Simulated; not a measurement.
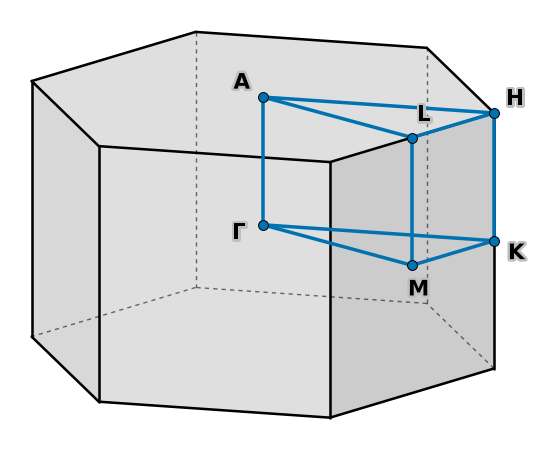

The figure shows the first Brillouin zone with its special points and a band path. Crystal: Rb2S, coordinates from a relaxation with the program, DFT, r2SCAN, plane waves, PAW. Symmetry computed with spglib at a tolerance of 0.002 Å; standard conventional cell.

Labels and path follow the convention of Hinuma et al. (2017), as computed by seekpath.

Name the Bravais lattice of the crystal.

Answer. A primitive hexagonal lattice (hP; extended symbol hP2). The zone is a hexagonal prism in its combinatorial type: 8 faces (6 with 4 edges, 2 with 6 edges), 18 edges, 12 vertices.

In which order does the conventional band path visit the special points?

Answer. Γ–M–K–Γ–A–L–H–A | L–M | H–K

The r2SCAN relaxation behind this (6 atoms in its input) took 30 s of wall time on 2 threads of AMD EPYC 7R13 (Zen 3), with a peak memory of 1.2 GiB. The host was shared, and the program was a development build.
